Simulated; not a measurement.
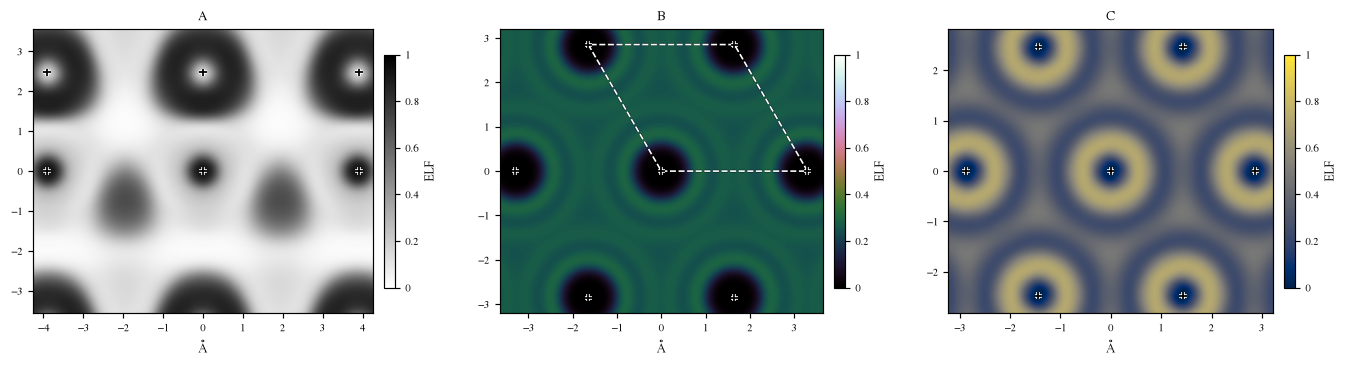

The electron localisation function of 3 systems, each on a plane through atoms (crosses mark nuclei in the plane).

These are results of DFT, PBEsol, PAW with the program's default frozen-core files, scalar-relativistic, not measurements.

System 1: In, the (001) plane of the conventional cell. Space group R-3m; a cell that goes back to a database of computed crystals (as listed there, or changed since), not necessarily the ambient phase; computed without spin polarisation.

```cif
data_structure
_symmetry_space_group_name_H-M 'P 1'
_symmetry_Int_Tables_number 1
_cell_length_a 3.2941
_cell_length_b 3.2941
_cell_length_c 24.2896
_cell_angle_alpha 90.000
_cell_angle_beta 90.000
_cell_angle_gamma 120.000
_cell_volume 228.26
loop_
_atom_site_label
_atom_site_type_symbol
_atom_site_fract_x
_atom_site_fract_y
_atom_site_fract_z
_atom_site_occupancy
In1 In 0.00000 0.00000 0.00000 1
In2 In 0.66667 0.33333 0.33333 1
In3 In 0.33333 0.66667 0.66667 1
In4 In 0.66667 0.33333 0.11135 1
In5 In 0.33333 0.66667 0.44468 1
In6 In 0.00000 0.00000 0.77801 1
In7 In 0.00000 0.00000 0.22199 1
In8 In 0.66667 0.33333 0.55532 1
In9 In 0.33333 0.66667 0.88865 1
```

System 2: CuCl, the (100) plane of the conventional cell. Space group P6₃mc; computed pressure about −6 GPa in this cell; computed without spin polarisation.

System 3: W, the (101) plane of the conventional cell. Space group I4/mmm; changed on purpose from its base cell (zz strain of -1 %, PAW files); computed pressure about −10 GPa in this cell.

```
W
1.0
     2.03000   -2.03000    0.00000
     2.03000    2.03000    0.00000
     0.00000    0.00000    4.01940
W
2
Direct
  0.00000 0.00000 0.00000
  0.50000 0.50000 0.50000
```

Which map belongs to which system?

Answer. Panel A is system 2, CuCl: the plane holds Cu and Cl. Cu–Cl (2.47 Å): the ELF peaks at about 0.90 in the valence shell of Cl, 0.8 Å from its nucleus, and is about 0.30 at the midpoint. Panel B is system 1, In: the plane holds In. In–In (3.29 Å): the ELF is about 0.25 at the midpoint (no shared electron pair shows on this line). Panel C is system 3, W: the plane holds W. W–W (2.86 Å): the ELF is about 0.35 at the midpoint.

Time and hardware: 3 timed runs behind this needed 4.2 to 58 s of wall time each, on one thread of Arm Neoverse V2. Launch command of the longest: `dft run input.yaml --threads 1 --pin off --max-ram 6144MiB --backend cpu --events-out ev --progress --plain --runs-dir out`. The hosts were shared, so the times are rough. The program was a development build.
